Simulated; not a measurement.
A series of calculations on SnP

Part 1: Relaxation

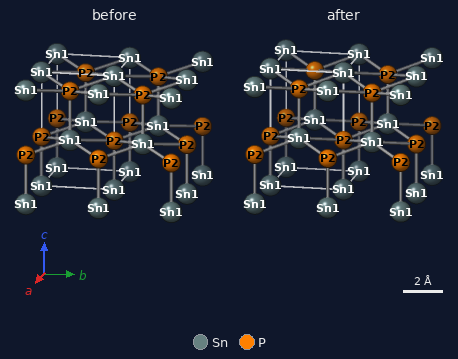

The structure of a crystal of SnP (set up in I4mm) before (left) and after (right) a relaxation, at one scale.

Style: ball-and-stick. Shown: the conventional cell (2 times the calculation's cell), repeated 2 × 2 × 1 with one cell outlined, slightly off an axis. Lengths and directions refer to the drawn axes.

Case: relaxed at -3 GPa.

Theory: DFT PBE, scalar-relativistic, plane waves, PAW.

Input
```yaml
crystal:
  lattice:
    - [-1.9512726509, 1.9512726509, 3.0812354136]
    - [1.9512726509, -1.9512726509, 3.0812354136]
    - [1.9512726509, 1.9512726509, -3.0812354136]
  atoms:
    - { symbol: Sn, position: [-0.0018337718, -0.0018337718, 0.0] }
    - { symbol: P, position: [0.4298337718, 0.4298337718, 0.0] }
basis:
  ecutwfc: 420
kpoints:
  mp_grid: { grid: [16, 16, 16] }
hamiltonian:
  xc: pbe
scf:
  occupations: { method: gaussian, width: 0.1 }
output:
  forces: true
  stress: true
  eigenvalues: true
relax:
  adjacent_minimum: "off"
  f_tol: 0.008
  max_steps: 50
  cell: { stress_tol: 0.08, p_target: -3.0 }
```

Question: What changed between the two?

Answer: The largest moves relative to the cell, 0.032 Å, are those of Sn1 and P2. P2 goes along −c. By element the largest moves are P 0.032 Å, Sn 0.032 Å. Cell: a = b 3.903 → 3.917 Å (+0.4 %), c 6.162 → 6.327 Å (+2.7 %). Volume +3.4 %. Near-neighbour distances that change, for instance: Sn1–P2 2.791 → 2.814 Å, Sn1–P2 (another image) 2.660 → 2.667 Å. Among the angles between lasting bonds that change: P2–Sn1–P2 162.6° → 159.7°, Sn1–P2–Sn1 162.6° → 159.7°. The space group stays I4mm (No. 107). After 2 accepted moves (3 points after the start) the energy has risen by 10.5 meV per atom. With the target pressure of -3 GPa, the enthalpy E + pV changes by −4.5 meV per atom. Largest force component: 0.068 eV/Å at the start, 0.0065 eV/Å at the end. The pressure goes from −1.81 to −2.97 GPa. At 1 point the geometry stayed and the basis and grid were re-selected for the new cell (energy shift of 0.2 meV per atom at most each time). The run took roughly 80 core-seconds on a shared host.

Part 2: Relaxation

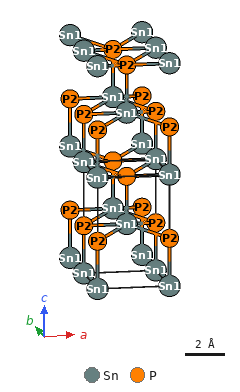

Starting structure of solid SnP (set up in I4mm). Style: ball-and-stick. Shown: the conventional cell (2 times the calculation's cell), repeated 1 × 2 × 2 with one cell outlined, slightly off an axis. Lengths and directions refer to the drawn axes.

The calculation used an electronic-structure code, DFT PBE, scalar-relativistic, plane waves, PAW.

The input:
```yaml
crystal:
  lattice:
    - [-1.9155, 1.9155, 2.9815]
    - [1.9155, -1.9155, 2.9815]
    - [1.9155, 1.9155, -2.9815]
  atoms:
    - { symbol: Sn, position: [0.0, 0.0, 0.0] }
    - { symbol: P, position: [0.428, 0.428, 0.0] }
basis:
  ecutwfc: 420
kpoints:
  mp_grid: { grid: [16, 16, 16] }
hamiltonian:
  xc: pbe
scf:
  occupations: { method: gaussian, width: 0.1 }
output:
  forces: true
  stress: true
  eigenvalues: true
relax:
  adjacent_minimum: "off"
  f_tol: 0.005
  max_steps: 80
  cell: { stress_tol: 0.05 }
```

Q: What does the optimiser find from here?

A: The largest moves relative to the cell, 0.011 Å, are those of Sn1 and P2. Sn1 goes along −c. By element the largest moves are Sn 0.011 Å, P 0.011 Å. The volume changes by +4.2 %, with a = b 3.831 → 3.866 Å (+0.9 %), c 5.963 → 6.104 Å (+2.4 %). Among the contacts that change: Sn1–P2 2.552 → 2.635 Å, Sn1–P2 (another image) 2.743 → 2.765 Å. The space group stays I4mm (No. 107). After 3 accepted moves (4 points after the start) the energy has fallen by 26.3 meV per cell of the calculation. Largest force component: 0.39 eV/Å at the start, 0.0002 eV/Å at the end. Pressure: 3.29 GPa at the start and 0.01 GPa at the end. The SCF was repeated once at an unchanged geometry on a basis and grid sized afresh for the cell, which shifted the energy by 0.5 meV per cell of the calculation at most.

After the run, drawn alike:

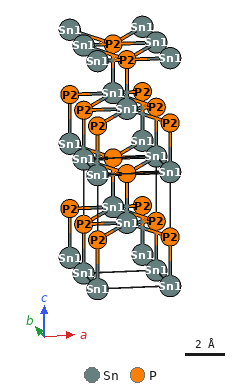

Part 3: A change

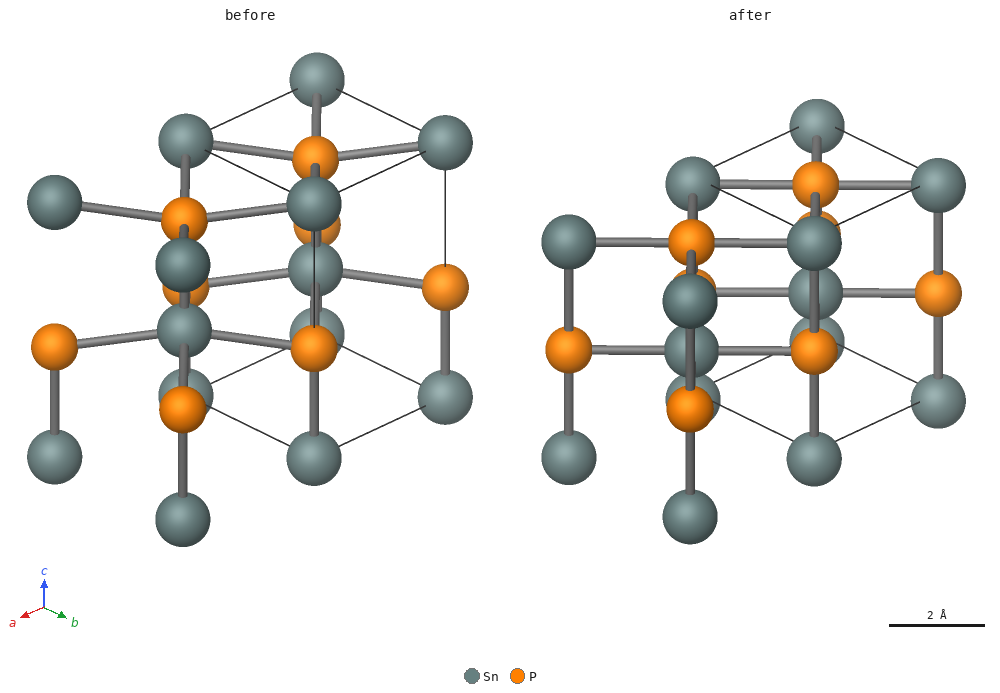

Left: crystalline SnP (set up in I4mm). Right: the same structure after one change, at the same scale. A ball-and-stick model of the conventional cell (2 times the calculation's cell), repeated 2 × 1 × 1 with one cell outlined, seen from a free direction. Lengths and directions refer to the drawn axes.

Theory: DFT PBE, scalar-relativistic, plane waves, PAW. (plane-wave cutoff 420 eV; k-point mesh 16 × 16 × 16; occupations gaussian; smearing width 0.1 eV; no spin polarisation)

The crystal is put under a hydrostatic pressure of 30 GPa. Cell and atoms are relaxed at that pressure.

Question: And its effect?

Answer: It costs 347 meV per atom. The pressure goes from 0.0 to 30.0 GPa. The volume changes by −24.3 %, with a = b 3.866 → 3.656 Å (−5.4 %), c 6.104 → 5.170 Å (−15.3 %). The largest moves relative to the cell, 0.18 Å, are those of Sn and P atoms. Largest moves by element: Sn 0.18 Å, P 0.18 Å. Among the bonded contacts that change: P–Sn 3.469 → 2.585 Å, P–Sn 2.765 → 2.585 Å, P–Sn 2.635 → 2.585 Å. New contacts form: P–Sn (3.47 → 2.59 Å). The space group (tolerance 0.01 Å) goes from I4mm (No. 107) to Fm-3m (No. 225).
